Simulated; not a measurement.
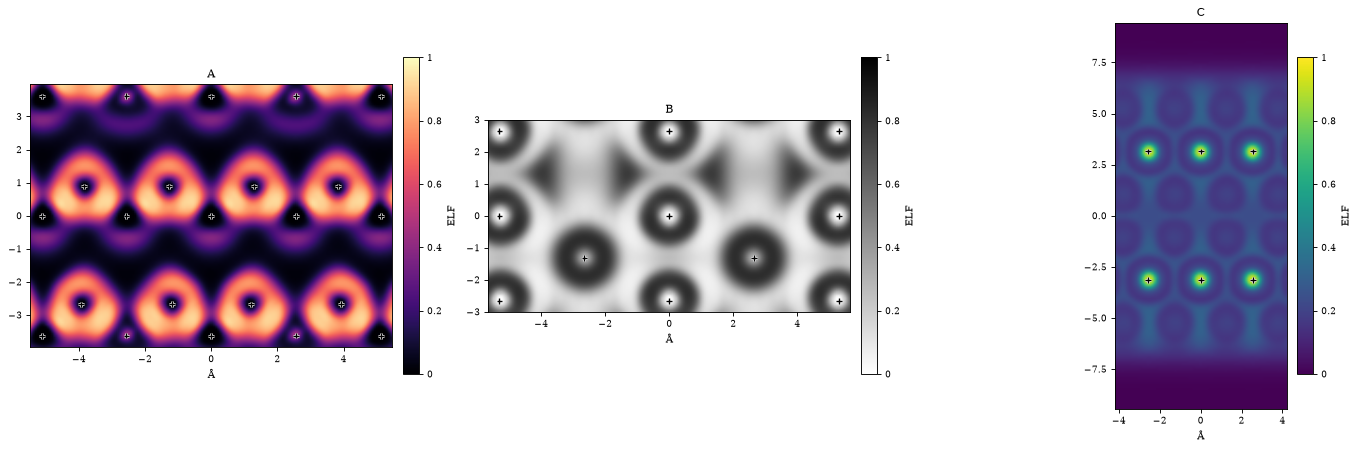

The electron localisation function of 3 systems, each on a plane through atoms (crosses mark nuclei in the plane).

The calculation used an electronic-structure code, DFT PBE, scalar-relativistic, plane waves, PAW.

System 1: Cu (slab), the (100) plane of the calculation cell, a cut from vacuum to vacuum. Computed without spin polarisation.

```
Cu
1.0
     2.56666    0.00000    0.00000
    -1.28333    2.22279    0.00000
     0.00000    0.00000   25.47834
Cu
6
Direct
  0.66667 0.33333 0.29437
  0.33333 0.66667 0.37662
  0.00000 0.00000 0.45887
  0.66667 0.33333 0.54113
  0.33333 0.66667 0.62338
  0.00000 0.00000 0.70563
```

System 2: Zr3O, the (001) plane of the conventional cell. Space group Pm-3n; started from the A15_223 prototype, which need not be the ambient phase.

System 3: SiB7N8 (cell with a defect), the (101̄) plane of the calculation cell. The program warned that a starting moment wasn't kept; spin-polarised.

```cif
data_structure
_symmetry_space_group_name_H-M 'P 1'
_symmetry_Int_Tables_number 1
_cell_length_a 5.1260
_cell_length_b 5.1260
_cell_length_c 5.1260
_cell_angle_alpha 60.000
_cell_angle_beta 60.000
_cell_angle_gamma 60.000
_cell_volume 95.24
loop_
_atom_site_label
_atom_site_type_symbol
_atom_site_fract_x
_atom_site_fract_y
_atom_site_fract_z
_atom_site_occupancy
Si1 Si 0.99979 0.99547 0.50719 1
B1 B 0.00428 0.49786 0.49785 1
B2 B 0.50197 0.00021 0.49784 1
B3 B 0.50193 0.49779 0.49784 1
B4 B 0.99975 0.99568 0.00016 1
B5 B 0.99976 0.50217 0.00016 1
B6 B 0.50629 0.99568 0.00014 1
B7 B 0.50138 0.49728 0.00187 1
N1 N 0.13322 0.12916 0.10622 1
N2 N 0.12829 0.62229 0.12493 1
N3 N 0.62639 0.12421 0.12492 1
N4 N 0.62639 0.62228 0.12491 1
N5 N 0.13601 0.13196 0.63198 1
N6 N 0.13598 0.59790 0.63197 1
N7 N 0.60217 0.13184 0.63191 1
N8 N 0.62682 0.62274 0.62549 1
```

Question: Which map belongs to which system?

Answer: Panel A is system 3, SiB7N8: the plane holds Si, B and N. B–N (1.53 Å): the ELF peaks at about 0.90 between the atoms. Panel B is system 2, Zr3O: the plane holds Zr and O. Zr–Zr (2.65 Å): the ELF is about 0.25 at the midpoint (no shared electron pair shows on this line). Panel C is system 1, Cu: the plane holds Cu. Cu–Cu (2.57 Å): the ELF is about 0.20 at the midpoint (no localised pair shows between them).

Wall time of the runs: PBE single point (6 atoms), 13 s on 4 threads of Arm Neoverse V1; PBE relaxation (16 atoms), 75 s on 4 threads of Arm Neoverse V1; PBE cell relaxation (8 atoms), 80 s on one thread of Arm Neoverse V2. Launch command of the longest: `dft run input.yaml --threads 1 --pin off --max-ram 2560MiB --backend cpu --events-out ev --progress --plain --runs-dir out`. This isn't a like-for-like benchmark. The hosts were shared, so the times are rough. The program was a development build.
